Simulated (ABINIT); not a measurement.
# Geometry relaxation of Sb

Sb (2 atoms in the cell), computed with Kohn-Sham DFT of a periodic cell, PBE with D4, JTH PAW PBE v2.0, no spin polarisation (ABINIT 10.8.3).

The structure derives from a Materials Project entry. The input holds or restrains some coordinates.

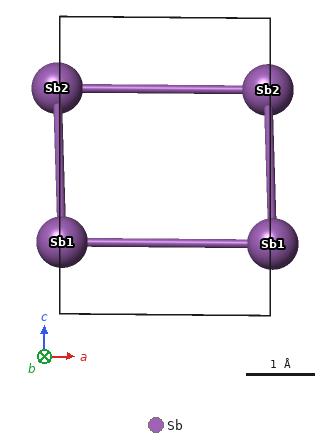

Fig. 1: The starting structure (ball-and-stick view of the cell of the calculation, along the b axis; atoms are numbered from 1 in the order of the input). An atom can appear more than once, as a periodic image.

### Input
```python
import json, os
import numpy as np
from ase.constraints import FixSymmetry
from ase.optimize import LBFGS
from ase.filters import FrechetCellFilter
from ase.units import GPa
from ase.calculators.mixing import SumCalculator
from dftd4.ase import DFTD4
from ase.calculators.abinit import Abinit, AbinitProfile
from ase import Atoms

atoms = Atoms(['Sb', 'Sb'],
              cell=[[3.122402, 0.0, 0.0], [0.0, 4.347518, 0.0], [-0.038915, 0.0, 4.405852]],
              scaled_positions=[[0.011389, 0.25, 0.241166], [0.988611, 0.75, 0.758834]],
              pbc=True)

profile = AbinitProfile(command='abinit', pp_paths=[os.path.abspath('pseudos')])
params = dict(
    pps='pawxml', xc='PBE',
    chksymtnons=0,
    tolsym=1e-05,
    ecut=435.3822,
    pawecutdg=870.7644,
    pawxcdev=0,
    kptopt=1,
    ngkpt=[6, 4, 4],
    nshiftk=1,
    shiftk=[0.0, 0.0, 0.0],
    ixc=11,
    nband=19,
    occopt=3,
    tsmear=0.05,
    nstep=100,
    tolvrs=1e-09,
    prtwf=0,
    prtden=0,
    ecutsm=0.5,
)

atoms.calc = SumCalculator([Abinit(profile=profile, directory='run', **params), DFTD4(method='pbe')])
atoms.set_constraint(FixSymmetry(atoms, symprec=1e-4))
opt = LBFGS(FrechetCellFilter(atoms), trajectory='opt.traj')
converged = opt.run(fmax=0.01, steps=30)
print('converged', converged)
print('cell (A)', np.round(atoms.cell[:], 5).tolist())
energy = atoms.get_potential_energy()
forces = atoms.get_forces()
stress = atoms.get_stress()
print(f'energy {energy:.6f} eV')
print('forces (eV/A)')
print(np.round(forces, 5))
print('stress (GPa, Voigt, tension positive)', np.round(stress / GPa, 4))
json.dump(dict(energy=energy, forces=forces.tolist(), stress=stress.tolist(), cell=atoms.cell.tolist(), frac=atoms.get_scaled_positions(wrap=False).tolist()), open('results.json', 'w'))
```

### File abinit.in
```
chksymtnons 0
ecut 435.3822 eV
ecutsm 0.5
ixc 11
kptopt 1
natom 2
nband 19
ngkpt
6 4 4
nshiftk 1
nsppol 1
nstep 100
occopt 3
pawecutdg 870.7644 eV
pawxcdev 0
prtden 0
prtwf 0
shiftk
0.0 0.0 0.0
tolsym 1e-05
tolvrs 1e-09
tsmear 0.05 eV
#Definition of the unit cell
acell
1.00000000000000 1.00000000000000 1.00000000000000 Angstrom
rprim
3.02090158355500 0.00000000000000 0.00322468911243
-0.00000000000000 4.36109264928206 -0.00000000000000
-0.03319892568122 -0.00000000000000 4.39846587630908
chkprim 0 # Allow non-primitive cells
#Definition of the atom types
ntypat 1
znucl 51
#Enumerate different atomic species
typat
 1 1
pseudos "./pseudos/Sb.GGA_PBE-JTH.xml"
#Definition of the atoms
xcart
-0.01041408876563 2.06031767913593 2.02542047517735
5.65635385758214 6.18095303740777 6.29256918414959
chkexit 1 # abinit.exit file in the running directory terminates after the current SCF
```

Command:
```bash
python run.py
```

### What the program printed
```
Step          Energy          fmax
LBFGS:    0    -4497.068512        1.099895
LBFGS:    1    -4497.084156        0.871222
LBFGS:    2    -4497.106499        0.192065
LBFGS:    3    -4497.107437        0.049728
LBFGS:    4    -4497.107487        0.047751
LBFGS:    5    -4497.108661        0.028094
LBFGS:    6    -4497.108648        0.028808
LBFGS:    7    -4497.108548        0.028726
LBFGS:    8    -4497.108667        0.025900
LBFGS:    9    -4497.108835        0.023066
LBFGS:   10    -4497.108855        0.032110
LBFGS:   11    -4497.108786        0.028035
LBFGS:   12    -4497.108896        0.017743
LBFGS:   13    -4497.108881        0.008744
converged True
cell (A) [[3.0209, 0.0, 0.00322], [-0.0, 4.36109, -0.0], [-0.0332, -0.0, 4.39847]]
energy -4497.108881 eV
forces (eV/A)
[[-0.00178 -0.       0.00272]
 [ 0.00178  0.      -0.00272]]
stress (GPa, Voigt, tension positive) [-0.0206  0.0483 -0.0305 -0.     -0.0291 -0.    ]
```

### Trajectory as extended XYZ (Å, eV, eV/Å), 14 frames, from step=0 to step=13
```
2
Lattice="3.1224 0.0000 0.0000 0.0000 4.3475 0.0000 -0.0389 0.0000 4.4059" Properties=species:S:1:pos:R:3:forces:R:3 step=0 energy=-4497.06851
Sb    0.0262    1.0869    1.0625   -0.0301   0.0000   0.0597
Sb    3.0573    3.2606    3.3433    0.0301   0.0000  -0.0597
2
Lattice="3.0980 0.0000 0.0002 0.0000 4.3491 0.0000 -0.0384 0.0000 4.4054" Properties=species:S:1:pos:R:3:forces:R:3 step=1 energy=-4497.08416
Sb    0.0256    1.0873    1.0633   -0.0355   0.0000   0.0484
Sb    3.0340    3.2618    3.3423    0.0355   0.0000  -0.0484
2
Lattice="3.0061 0.0000 0.0009 0.0000 4.3556 0.0000 -0.0362 0.0000 4.4064" Properties=species:S:1:pos:R:3:forces:R:3 step=2 energy=-4497.10650
Sb    0.0227    1.0889    1.0669   -0.0405   0.0000   0.0352
Sb    2.9471    3.2667    3.3404    0.0405   0.0000  -0.0352
2
Lattice="3.0219 0.0000 0.0007 0.0000 4.3545 0.0000 -0.0367 0.0000 4.4059" Properties=species:S:1:pos:R:3:forces:R:3 step=3 energy=-4497.10744
Sb    0.0227    1.0886    1.0667   -0.0395   0.0000   0.0318
Sb    2.9625    3.2659    3.3399    0.0395   0.0000  -0.0318
2
Lattice="3.0216 0.0000 0.0007 0.0000 4.3547 0.0000 -0.0367 0.0000 4.4057" Properties=species:S:1:pos:R:3:forces:R:3 step=4 energy=-4497.10749
Sb    0.0221    1.0887    1.0672   -0.0388   0.0000   0.0295
Sb    2.9628    3.2660    3.3392    0.0388   0.0000  -0.0295
2
Lattice="3.0203 0.0000 -0.0000 0.0000 4.3575 0.0000 -0.0377 0.0000 4.4020" Properties=species:S:1:pos:R:3:forces:R:3 step=5 energy=-4497.10866
Sb    0.0085    1.0894    1.0773   -0.0217   0.0000  -0.0186
Sb    2.9741    3.2681    3.3246    0.0217   0.0000   0.0186
2
Lattice="3.0207 0.0000 -0.0001 0.0000 4.3578 0.0000 -0.0377 0.0000 4.4010" Properties=species:S:1:pos:R:3:forces:R:3 step=6 energy=-4497.10865
Sb    0.0064    1.0894    1.0782   -0.0190   0.0000  -0.0222
Sb    2.9766    3.2683    3.3227    0.0190   0.0000   0.0222
2
Lattice="3.0213 0.0000 0.0000 0.0000 4.3582 0.0000 -0.0376 0.0000 4.3990" Properties=species:S:1:pos:R:3:forces:R:3 step=7 energy=-4497.10855
Sb    0.0028    1.0896    1.0790   -0.0143   0.0000  -0.0252
Sb    2.9809    3.2687    3.3201    0.0143   0.0000   0.0252
2
Lattice="3.0216 0.0000 0.0004 0.0000 4.3587 0.0000 -0.0371 0.0000 4.3967" Properties=species:S:1:pos:R:3:forces:R:3 step=8 energy=-4497.10867
Sb   -0.0009    1.0897    1.0785   -0.0092   0.0000  -0.0244
Sb    2.9853    3.2690    3.3185    0.0092   0.0000   0.0244
2
Lattice="3.0217 0.0000 0.0011 0.0000 4.3594 0.0000 -0.0361 0.0000 4.3939" Properties=species:S:1:pos:R:3:forces:R:3 step=9 energy=-4497.10883
Sb   -0.0049    1.0899    1.0761   -0.0035   0.0000  -0.0172
Sb    2.9905    3.2696    3.3189    0.0035   0.0000   0.0172
2
Lattice="3.0214 0.0000 0.0020 0.0000 4.3601 0.0000 -0.0349 0.0000 4.3930" Properties=species:S:1:pos:R:3:forces:R:3 step=10 energy=-4497.10886
Sb   -0.0066    1.0900    1.0729   -0.0009   0.0000  -0.0051
Sb    2.9931    3.2701    3.3221    0.0009   0.0000   0.0051
2
Lattice="3.0210 0.0000 0.0024 0.0000 4.3605 0.0000 -0.0343 0.0000 4.3943" Properties=species:S:1:pos:R:3:forces:R:3 step=11 energy=-4497.10879
Sb   -0.0061    1.0901    1.0716   -0.0013   0.0000   0.0012
Sb    2.9928    3.2704    3.3251    0.0013   0.0000  -0.0012
2
Lattice="3.0208 0.0000 0.0028 0.0000 4.3608 0.0000 -0.0338 0.0000 4.3964" Properties=species:S:1:pos:R:3:forces:R:3 step=12 energy=-4497.10890
Sb   -0.0054    1.0902    1.0714   -0.0021   0.0000   0.0033
Sb    2.9925    3.2706    3.3278    0.0021   0.0000  -0.0033
2
Lattice="3.0209 0.0000 0.0032 0.0000 4.3611 0.0000 -0.0332 0.0000 4.3985" Properties=species:S:1:pos:R:3:forces:R:3 step=13 energy=-4497.10888
Sb   -0.0055    1.0903    1.0718   -0.0018   0.0000   0.0027
Sb    2.9932    3.2708    3.3299    0.0018   0.0000  -0.0027
```

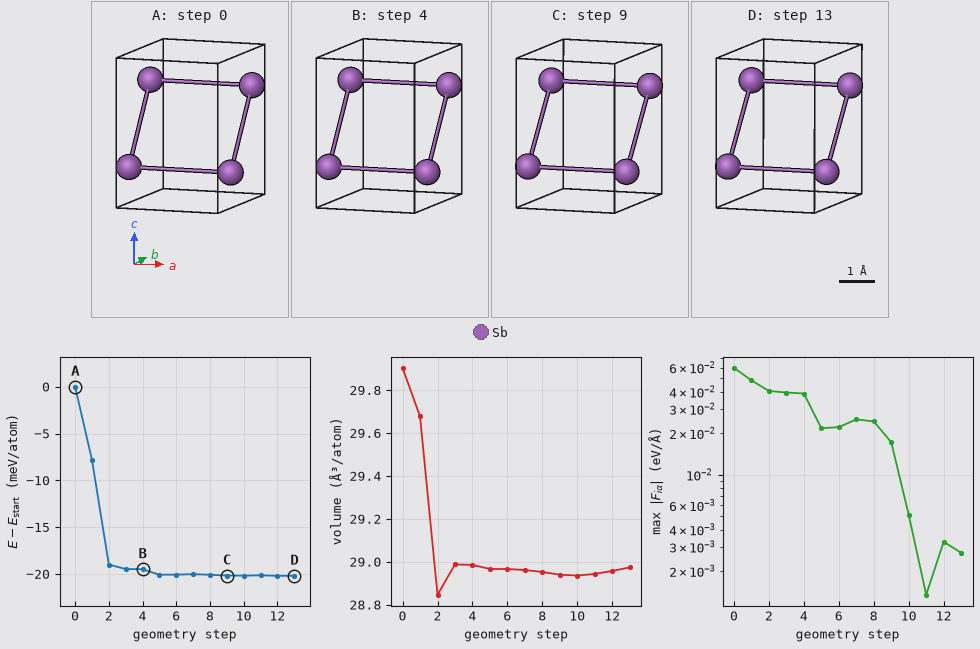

Fig. 2: Frames of the restrained relaxation (ball-and-stick view of the cell of the calculation, seen slightly off an axis) above the curves, on which the letters mark them (steps are counted from 0).

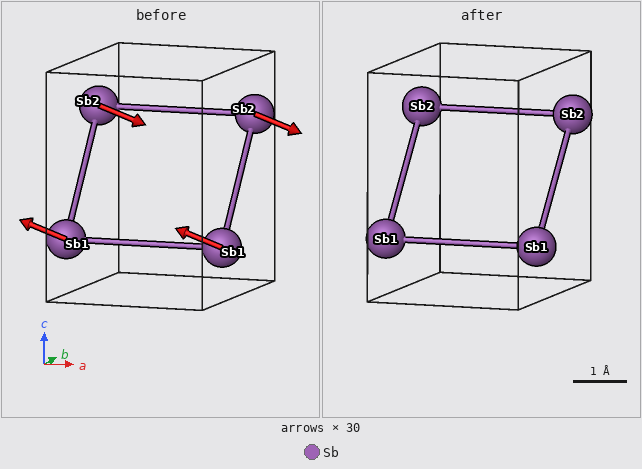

Fig. 3: Before (left) and after (right) the restrained relaxation, at one scale (ball-and-stick view of the cell of the calculation, seen slightly off an axis). The red arrows give the displacements (without the part carried along by the change of the cell), magnified 30 times. After 13 geometry steps the energy has fallen by 20.2 meV per atom. Largest force component: 0.06 eV/Å at the start, 0.0027 eV/Å at the end. The largest moves relative to the cell, 0.034 Å, are those of Sb1 and Sb2. The drawn cell changes as follows: a 3.122 → 3.021 Å (−3.3 %), b 4.348 → 4.361 Å (+0.3 %), c 4.406 → 4.399 Å (−0.2 %), β 90.5° → 90.4°; the volume changes by −3.1 %. Among the contacts that change: Sb1–Sb1 3.122 → 3.021 Å, Sb1–Sb2 3.040 → 3.058 Å. The space group stays P2_1/m (No. 11). (Atoms are counted from 1 in the order of the input.)

### Results in brief

- outcome: converged under the restraints of the input
- space group (tolerance 0.01 Å): P2₁/m (11)
- electrons treated: 30
- free energy: −4497.1088 eV
- dispersion energy: −1.0620 eV
- gap on the k-point mesh: none (metallic)
- pressure: 0.00 GPa
- final volume: 57.95 Å³
- largest force (length of the vector) at the end, held atoms and coordinates included: 0.003 eV/Å
- final cell: a = 3.021 Å, b = 4.361 Å, c = 4.399 Å, α = 90.00°, β = 90.37°, γ = 90.00°
- hardware: 1 thread of Intel Xeon (Granite Rapids), 32 GiB of memory available, shared host
- wall time: 3.9 min
- peak memory: 0.12 GiB
